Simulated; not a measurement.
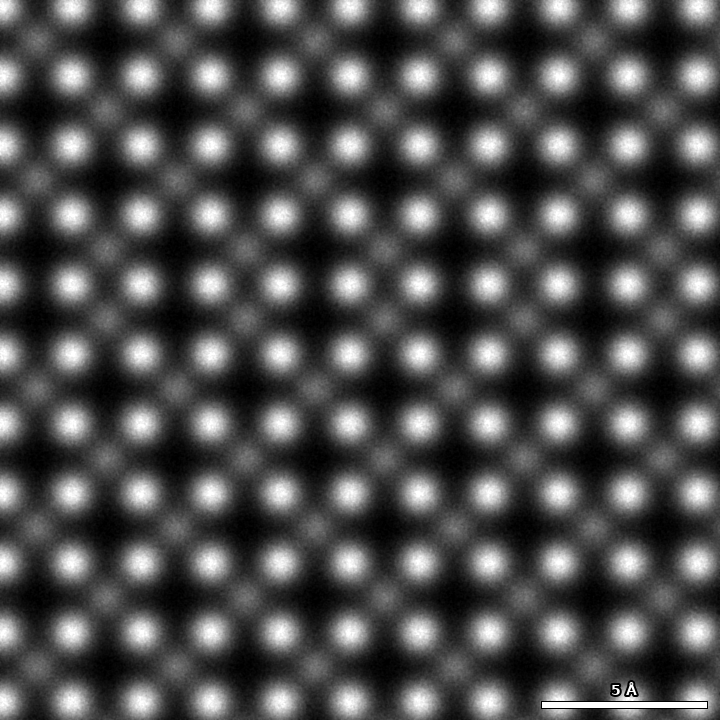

iDPC-like image of Cu₂O (Pn-3m, No. 224) along [001]. Simulated as the projected potential of neutral atoms (B = 0.3 Å²) blurred by a 0.78 Å probe, the thin-sample limit of integrated differential phase contrast. Shot noise was added.

One planar defect was built into the perfect crystal by geometry alone, without relaxation. Host structure: a calculation's starting geometry.

Q: Where does the periodic pattern break, and how?

A planar fault (a stacking fault or antiphase boundary) runs horizontally about 9 Å below the top edge. The part above it is shifted along the boundary by 1/2 of the 4.25 Å repeat of the rows (2.1 Å to the right, the same as to the left); both parts keep the same orientation.

Timing: the run behind this (6 atoms in its input) took 4.7 s on 2 threads of Arm Neoverse V2, with a peak memory of 0.37 GiB. The host was shared, and the program was a development build.
